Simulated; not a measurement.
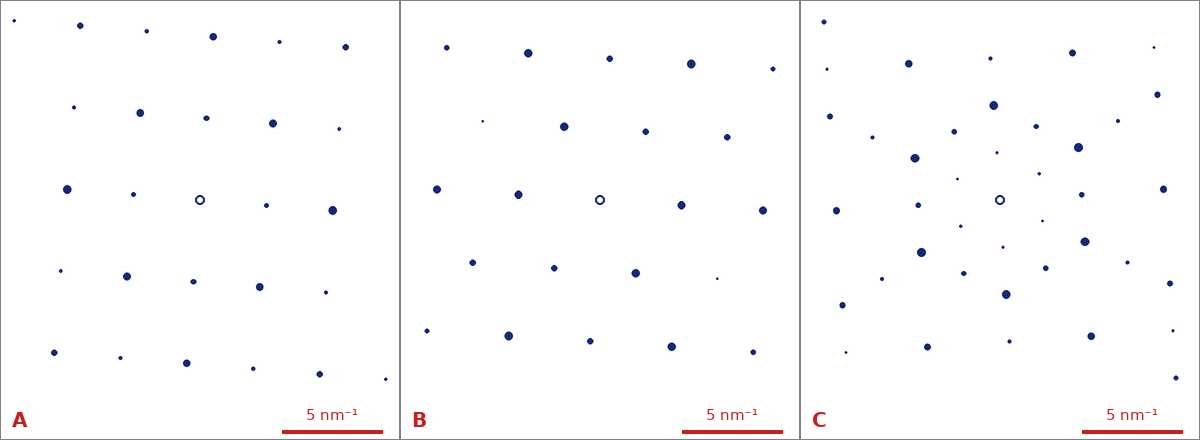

Kinematic zone-axis patterns, calculated for 120 keV electrons with B = 0.5 Å².

All three come from ZrCo₃B₂, space group P6/mmm (No. 191), a = 4.881 Å, c = 3.005 Å (hexagonal axes). Structure: the geometry relaxed with the program, DFT, PAW plane waves, pbe, spin-orbit.

> Assign the zone axes [001], [210], [211] to A, B and C.

A is [210]: rectangular net of 0 0 1 at d = 3.00 Å and 1 -2 0 at d = 2.44 Å, at 90.0°. B is [211]: centred rectangular net of -1 1 1 at d = 2.45 Å and 0 -1 1 at d = 2.45 Å, at 60.2°. C is [001]: hexagonal net of 1 -1 0 (weak) at d = 4.23 Å and 1 0 0 (weak) at d = 4.23 Å, at 60.0°.

Time and hardware: the run behind this (6 atoms in its input) took 3.2 min of wall time on 2 threads of Arm Neoverse V2. The host was shared, so the time is rough. The program was a development build.
